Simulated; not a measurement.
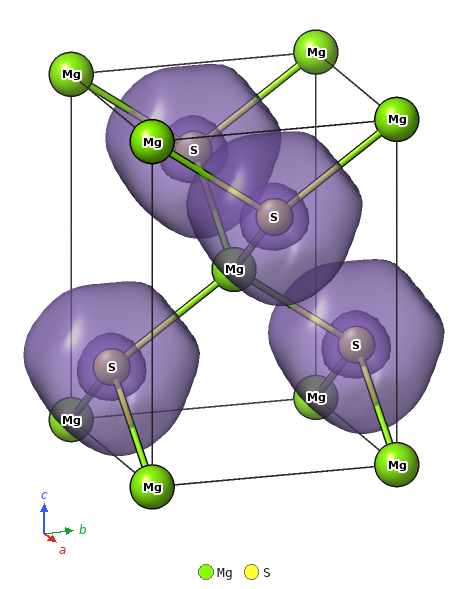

Figure. MgS. Isosurface of the electron localisation function at 0.7 (purple), seen slightly off an axis. Only the valence region is drawn (cores and ρ < 0.01 e/Å³ removed). Sticks mark near contacts.

Space group I-4m2; a structure from a database of computed crystals, not necessarily the ambient phase; changed on purpose from its base cell (strain +0.030 along x and y, +0.015 along z, atoms carried along); computed pressure about −6 GPa in this cell.

Computed with an electronic-structure code, DFT LDA, scalar-relativistic, plane waves, PAW.

Q: Describe the localisation domains.

A: At this value the surface marks out two regions wrapped around S (the valence shell of each), counted in one cell of 4 atoms. Regions shared between cells count once.

Values along some short contacts:
Mg–S (2.51 Å): the ELF peaks at about 0.90 in the valence shell of S, 0.9 Å from its nucleus, and falls to about 0.05 next to Mg (a largely ionic contact).

Cost: the LDA single point behind this (2 atoms in its input) took 7.3 s of wall time on one thread of Arm Neoverse N1, with a peak memory of 0.33 GiB. The host was shared with other jobs. The program was a development build.
